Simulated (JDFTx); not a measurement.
**Band-structure run, with input and output: WS2**

WS2 (6 atoms in the cell), computed with Kohn-Sham DFT of a periodic cell, PBEsol, PseudoDojo-SR-PBEsol-0.4.1-standard, no spin polarisation (JDFTx 1.7.0 (patched build)).

The structure derives from an entry of the Crystallography Open Database.

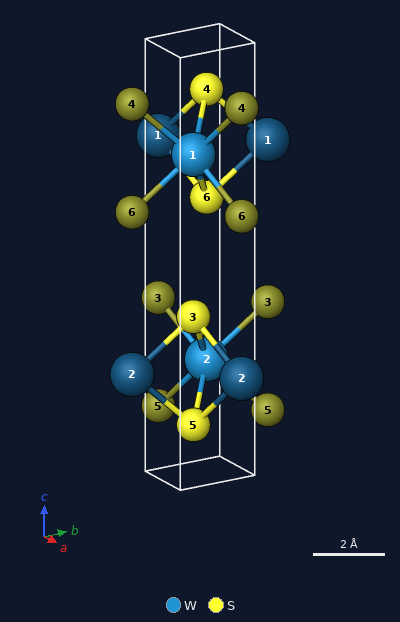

Fig. 1: The input geometry (ball-and-stick view of the cell of the calculation, seen slightly off an axis; neighbours outside the cell are drawn fainter; atoms are numbered from 1 in the order of the input).

## Key numbers

```csv
quantity,value
outcome,converged
space group (tolerance 0.01 Å),P6₃/mmc (194)
electrons treated,52
gap on the band path,1.01 eV
hardware,"1 thread of AMD EPYC (Zen 3), 32 GiB of memory available, shared host"
wall time,3.4 min
peak memory,0.34 GiB
```

Points of doubt noted for this run: coarse mesh. Spin–orbit coupling is left out, which matters for W. The k-point mesh is coarse for a cell of this size, so the results may not be converged.

## Input file
```
lattice \
    6.0093290763    -3.0046645382     0.0000000000 \
    0.0000000000     5.2042316397     0.0000000000 \
    0.0000000000     0.0000000000    23.6215765578
coords-type Cartesian
ion W      3.0046645385     1.7347438797    17.7161824184 1
ion W     -0.0000000003     3.4694877600     5.9053941395 1
ion S      3.0046645385     1.7347438797     8.8580912092 1
ion S     -0.0000000003     3.4694877600    20.6688794881 1
ion S      3.0046645385     1.7347438797     2.9526970697 1
ion S     -0.0000000003     3.4694877600    14.7634853486 1

ion-species pseudo/W.upf
ion-species pseudo/S.upf
elec-cutoff 37 296
elec-ex-corr gga-PBEsol
elec-smearing Fermi 0.0018374661
elec-n-bands 34
electronic-minimize nIterations 30 energyDiffThreshold 1e-06
davidson-band-ratio 1.3
forces-output-coords Cartesian
include path.kpoints
symmetries none
fix-electron-density run.$VAR

dump-name bands.$VAR
dump End Ecomponents EigStats BandEigs Kpoints Forces
```

## File path.kpoints
```
kpoint +0.0000000000 +0.0000000000 +0.0000000000 0.020000000000
kpoint +0.0714285714 +0.0000000000 +0.0000000000 0.020000000000
kpoint +0.1428571429 +0.0000000000 +0.0000000000 0.020000000000
kpoint +0.2142857143 +0.0000000000 +0.0000000000 0.020000000000
kpoint +0.2857142857 +0.0000000000 +0.0000000000 0.020000000000
kpoint +0.3571428571 +0.0000000000 +0.0000000000 0.020000000000
kpoint +0.4285714286 +0.0000000000 +0.0000000000 0.020000000000
kpoint +0.5000000000 +0.0000000000 +0.0000000000 0.020000000000
kpoint +0.4583333333 +0.0833333333 +0.0000000000 0.020000000000
kpoint +0.4166666667 +0.1666666667 +0.0000000000 0.020000000000
kpoint +0.3750000000 +0.2500000000 +0.0000000000 0.020000000000
kpoint +0.3333333333 +0.3333333333 +0.0000000000 0.020000000000
kpoint +0.2962962963 +0.2962962963 +0.0000000000 0.020000000000
kpoint +0.2592592593 +0.2592592593 +0.0000000000 0.020000000000
kpoint +0.2222222222 +0.2222222222 +0.0000000000 0.020000000000
kpoint +0.1851851852 +0.1851851852 +0.0000000000 0.020000000000
kpoint +0.1481481481 +0.1481481481 +0.0000000000 0.020000000000
kpoint +0.1111111111 +0.1111111111 +0.0000000000 0.020000000000
kpoint +0.0740740741 +0.0740740741 +0.0000000000 0.020000000000
kpoint +0.0370370370 +0.0370370370 +0.0000000000 0.020000000000
kpoint +0.0000000000 +0.0000000000 +0.0000000000 0.020000000000
kpoint +0.0000000000 +0.0000000000 +0.5000000000 0.020000000000
kpoint +0.0625000000 +0.0000000000 +0.5000000000 0.020000000000
kpoint +0.1250000000 +0.0000000000 +0.5000000000 0.020000000000
kpoint +0.1875000000 +0.0000000000 +0.5000000000 0.020000000000
kpoint +0.2500000000 +0.0000000000 +0.5000000000 0.020000000000
kpoint +0.3125000000 +0.0000000000 +0.5000000000 0.020000000000
kpoint +0.3750000000 +0.0000000000 +0.5000000000 0.020000000000
kpoint +0.4375000000 +0.0000000000 +0.5000000000 0.020000000000
kpoint +0.5000000000 +0.0000000000 +0.5000000000 0.020000000000
kpoint +0.4666666667 +0.0666666667 +0.5000000000 0.020000000000
kpoint +0.4333333333 +0.1333333333 +0.5000000000 0.020000000000
kpoint +0.4000000000 +0.2000000000 +0.5000000000 0.020000000000
kpoint +0.3666666667 +0.2666666667 +0.5000000000 0.020000000000
kpoint +0.3333333333 +0.3333333333 +0.5000000000 0.020000000000
kpoint +0.3030303030 +0.3030303030 +0.5000000000 0.020000000000
kpoint +0.2727272727 +0.2727272727 +0.5000000000 0.020000000000
kpoint +0.2424242424 +0.2424242424 +0.5000000000 0.020000000000
kpoint +0.2121212121 +0.2121212121 +0.5000000000 0.020000000000
kpoint +0.1818181818 +0.1818181818 +0.5000000000 0.020000000000
kpoint +0.1515151515 +0.1515151515 +0.5000000000 0.020000000000
kpoint +0.1212121212 +0.1212121212 +0.5000000000 0.020000000000
kpoint +0.0909090909 +0.0909090909 +0.5000000000 0.020000000000
kpoint +0.0606060606 +0.0606060606 +0.5000000000 0.020000000000
kpoint +0.0303030303 +0.0303030303 +0.5000000000 0.020000000000
kpoint +0.0000000000 +0.0000000000 +0.5000000000 0.020000000000
kpoint +0.5000000000 +0.0000000000 +0.5000000000 0.020000000000
kpoint +0.5000000000 +0.0000000000 +0.0000000000 0.020000000000
kpoint +0.3333333333 +0.3333333333 +0.0000000000 0.020000000000
kpoint +0.3333333333 +0.3333333333 +0.5000000000 0.020000000000
```

Launched with:
```bash
jdftx -c 1 -i bands.in -o bands.out
```

## Log
```
*************** JDFTx 1.7.0 (patched build) ***************

Input parsed successfully to the following command list (including defaults):
[... the input with its defaults ...]

---------- Initializing the Grid ----------
R =
[      6.00933     -3.00466            0  ]
[            0      5.20423            0  ]
[            0            0      23.6216  ]
unit cell volume = 738.74
G =
[    1.04557   0.603661         -0  ]
[          0    1.20732          0  ]
[          0         -0   0.265993  ]
Minimum fftbox size, Smin = [  48  48  184  ]
Chosen fftbox size, S = [  48  48  192  ]

---------- Initializing tighter grid for wavefunction operations ----------
R =
[      6.00933     -3.00466            0  ]
[            0      5.20423            0  ]
[            0            0      23.6216  ]
unit cell volume = 738.74
G =
[    1.04557   0.603661         -0  ]
[          0    1.20732          0  ]
[          0         -0   0.265993  ]
Minimum fftbox size, Smin = [  36  36  132  ]
Chosen fftbox size, S = [  36  36  140  ]

---------- Exchange Correlation functional ----------
Initalized PBEsol GGA exchange.
Initalized PBEsol GGA correlation.

---------- Setting up pseudopotentials ----------
Width of ionic core gaussian charges (only for fluid interactions / plotting) set to 0

Reading pseudopotential file 'pseudo/W.upf':
  'W' pseudopotential, 'PBESOL' functional
  Generated using ONCVPSP code by D. R. Hamann
  14 valence electrons, 4 orbitals, 8 projectors, 1001 radial grid points, with lMax = 3
    5S    l: 0   occupation:  2.0   eigenvalue: -2.907164
    5P    l: 1   occupation:  6.0   eigenvalue: -1.588366
    5D    l: 2   occupation:  4.0   eigenvalue: -0.165815
    6S    l: 0   occupation:  2.0   eigenvalue: -0.211168
  Core radius for overlap checks: 2.00 bohrs.

Reading pseudopotential file 'pseudo/S.upf':
  'S' pseudopotential, 'PBESOL' functional
  Generated using ONCVPSP code by D. R. Hamann
  6 valence electrons, 2 orbitals, 6 projectors, 1001 radial grid points, with lMax = 2
    3S    l: 0   occupation:  2.0   eigenvalue: -0.631879
    3P    l: 1   occupation:  4.0   eigenvalue: -0.256451
  Core radius for overlap checks: 1.58 bohrs.

Initialized 2 species with 6 total atoms.

Folded 50 k-points by 1x1x1 to 50 k-points.

---------- Setting up k-points, bands, fillings ----------
No reducable k-points.
Computing the number of bands and number of electrons
Calculating initial fillings.
nElectrons:  52.000000   nBands: 34   nStates: 50

----- Setting up reduced wavefunction bases (one per k-point) -----
average nbasis = 7946.400 , ideal nbasis = 7941.235

---------- Setting up ewald sum ----------
Optimum gaussian width for ewald sums = 2.675359 bohr.
Real space sum over 1183 unit cells with max indices [  6  6  3  ]
Reciprocal space sum over 3751 terms with max indices [  5  5  15  ]

---------- Allocating electronic variables ----------
Reading n from file 'run.n' ... done
Initializing wave functions:  linear combination of atomic orbitals

----------- Band structure minimization -------------
Minimization will be done independently for each quantum number.

---- Minimization of quantum number:     0  [ +0.0000000 +0.0000000 +0.0000000 ]  0.040000000 ----
BandDavidson: Iter:   0  Eband: -0.114720438525009
BandDavidson: Iter:   1  Eband: -0.123440968971979  dEband: -8.720530e-03
BandDavidson: Iter:   2  Eband: -0.124983778344215  dEband: -1.542809e-03
BandDavidson: Iter:   3  Eband: -0.125374289520095  dEband: -3.905112e-04
[... 817 lines of inner loops ...]
BandDavidson: Iter:  11  Eband: -0.132961547133496  dEband: -1.935706e-06
BandDavidson: Iter:  12  Eband: -0.132962537398407  dEband: -9.902649e-07
BandDavidson: Converged (dEband<1.000000e-06)
	FillingsUpdate:  mu: +0.429145058  nElectrons: 52.000000

Dumping 'bands.eigStats' ...
	eMin: -2.331575 at state 20 ( [ +0.000000 +0.000000 +0.000000 ] spin 0 )
	HOMO: +0.410362 at state 20 ( [ +0.000000 +0.000000 +0.000000 ] spin 0 )
	mu  : +0.429145
	LUMO: +0.447618 at state 15 ( [ +0.185185 +0.185185 +0.000000 ] spin 0 )
	eMax: +0.593368 at state 12 ( [ +0.296296 +0.296296 +0.000000 ] spin 0 )
	HOMO-LUMO gap: +0.037256
	Optical gap  : +0.063553 at state 11 ( [ +0.333333 +0.333333 +0.000000 ] spin 0 )
Done!
```
